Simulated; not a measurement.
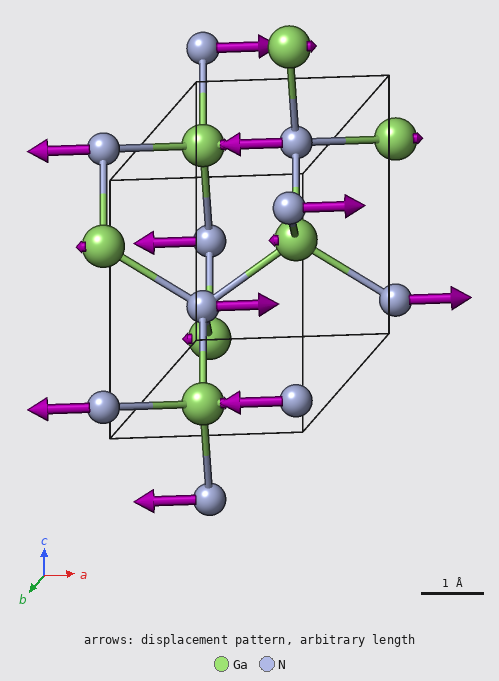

One vibrational mode of solid GaN at the zone centre. The purple arrows are the displacements of the atoms (eigenvector over the root of the mass), of arbitrary overall length and sign. Style: ball-and-stick. Shown: the cell of the calculation, from a free direction.

The calculation used an electronic-structure code, DFT LDA, scalar-relativistic, plane waves, PAW.

The input:
```yaml
crystal:
  lattice:
    - [3.1518084872, 0.0, 0.0]
    - [-1.5759042436, 2.7295462178, 0.0]
    - [0.0, 0.0, 5.1384146332]
  atoms:
    - { symbol: Ga, position: [0.3333333333, 0.6666666667, -0.0007033891] }
    - { symbol: Ga, position: [0.6666666667, 0.3333333333, 0.4992966109] }
    - { symbol: "N", position: [0.3333333333, 0.6666666667, 0.3757033891] }
    - { symbol: "N", position: [0.6666666667, 0.3333333333, 0.8757033891] }
basis:
  ecutwfc: 420
kpoints:
  mp_grid: { grid: [12, 12, 6] }
hamiltonian:
  xc: lda
scf:
  occupations: { method: fixed }
output:
  eigenvalues: true
phonons:
  method: dfpt
  dielectric: true
  rigid_motions: translations
  raman: true
  eigenvectors: true
```

Launched with:
```bash
dft run input.yaml --threads 1 --pin off --max-ram 3072MiB --backend cpu --events-out ev --progress --plain --runs-dir out
```

Frequencies are those without the non-analytic (LO–TO) term.

What mode is this, and where does it lie in the spectrum?

Answer. This is the E₂ mode (doubly degenerate; one member of the set is drawn) at 570 cm⁻¹, optical level 5 of 6, counted from below, Raman-active by symmetry. All motion is along a; atoms of one kind move against one another, with no net shift of any sublattice; it stretches short Ga–N bonds (1.93 Å); the kinetic energy is shared as N 88 %, Ga 12 %.

Timing: the LDA phonon run behind this took 23 min (wall time) on one thread of Intel Xeon Platinum 8259CL (Skylake/Cascade Lake), with a peak memory of 2 GiB. The host was shared with other jobs. The program was a development build.
